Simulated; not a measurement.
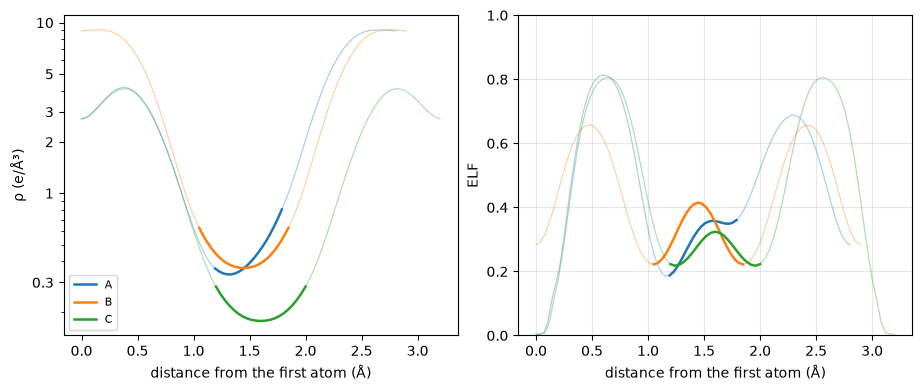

Zr$_{2}$Ir. Valence electron density and ELF along straight lines between neighbouring atoms. Thin, pale parts lie inside the atomic spheres.

Space group I4/mcm; a structure from a database of computed crystals, not necessarily the ambient phase; computed pressure about −4 GPa in this cell; computed without spin polarisation.

All numbers below come from DFT PBEsol, scalar-relativistic, plane waves, PAW.

In a PAW calculation such maps are meaningful between the atoms, not at the nuclei.

Input

```
crystal:
  lattice:
    - [-3.25088755, 3.25088755, 2.89683748]
    - [3.25088755, -3.25088755, 2.89683748]
    - [3.25088755, 3.25088755, -2.89683748]
  atoms:
    - { symbol: Zr, position: [0.67397406, 0.17397406, 0.84794812] }
    - { symbol: Zr, position: [0.32602594, 0.82602594, 0.15205188] }
    - { symbol: Zr, position: [0.82602594, 0.67397406, 0.5] }
    - { symbol: Zr, position: [0.17397406, 0.32602594, 0.5] }
    - { symbol: Ir, position: [0.75, 0.75, 0.0] }
    - { symbol: Ir, position: [0.25, 0.25, 0.0] }
basis:
  ecutwfc: 420
kpoints:
  mp_grid: { grid: [8, 8, 8] }
hamiltonian:
  xc: pbesol
scf:
  occupations: { method: gaussian, width: 0.1 }
output:
  forces: true
  stress: true
  eigenvalues: true
  populations: true
  write_density: true
  write_potential: true
  elf: true
  volumetric_format: npy
```

Launched as:

```sh
dft run input.yaml --threads 2 --pin off --max-ram 5120MiB --backend cpu --events-out ev --progress --plain --runs-dir out
```

Below, planes, directions and counts refer to the conventional cell (a = 6.50 Å, b = 6.50 Å, c = 5.79 Å, α = 90.00°, β = 90.00°, γ = 90.00°).

Question: Which curve belongs to which contact (Ir–Ir, Zr–Ir and Zr–Zr)? The first atom named is at distance zero.

Answer: Curve A: Zr–Ir (2.81 Å): ρ is about 0.35 e/Å³ halfway; the ELF is about 0.30 at the midpoint. Curve B: Ir–Ir (2.90 Å): the density is about 0.36 e/Å³ at the midpoint; the ELF is about 0.40 at the midpoint. Curve C: Zr–Zr (3.20 Å): ρ at the midpoint is about 0.18 e/Å³; the ELF is about 0.30 at the midpoint.

Run time: the PBEsol single point behind this (6 atoms in its input) needed 15 s of wall time on 2 threads of Arm Neoverse V1, with a peak memory of 0.58 GiB. The host was shared, and the program was a development build.
